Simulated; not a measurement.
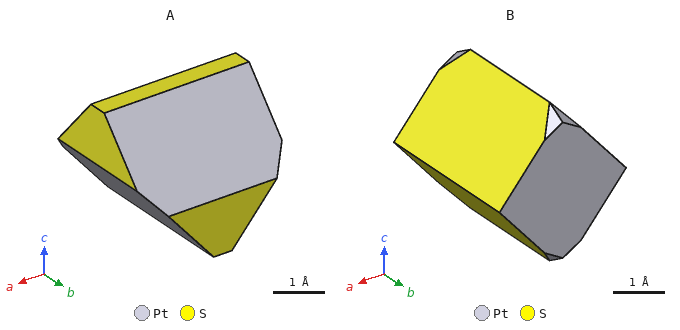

Computed Voronoi cells of the 2 sites of this structure, drawn to one scale and in one orientation; each face has the colour of the neighbour behind it.

PtS, space group P4_2/mmc (No. 131), a = 3.532 Å, b = 3.532 Å, c = 6.112 Å, α = 90.00°, β = 90.00°, γ = 90.00°

```
site  Wyckoff       x       y       z
  Pt       2c  0.5000  0.0000  0.5000
   S       2e  0.0000  0.0000  0.7500
```

Origin: the geometry relaxed with the program, DFT PBE, scalar-relativistic, plane waves, PAW.

Which cell belongs to which site?

A is S (10 faces above 1 % of the solid angle, 18.7 Å³, mostly facing Pt); B is Pt (6 faces above 1 % of the solid angle, 19.4 Å³, mostly facing S).

Cost: the PBE cell relaxation behind this (4 atoms in its input) took 34 s of wall time on one thread of Arm Neoverse V1, with a peak memory of 0.41 GiB. The host was shared with other jobs. The program was a development build.
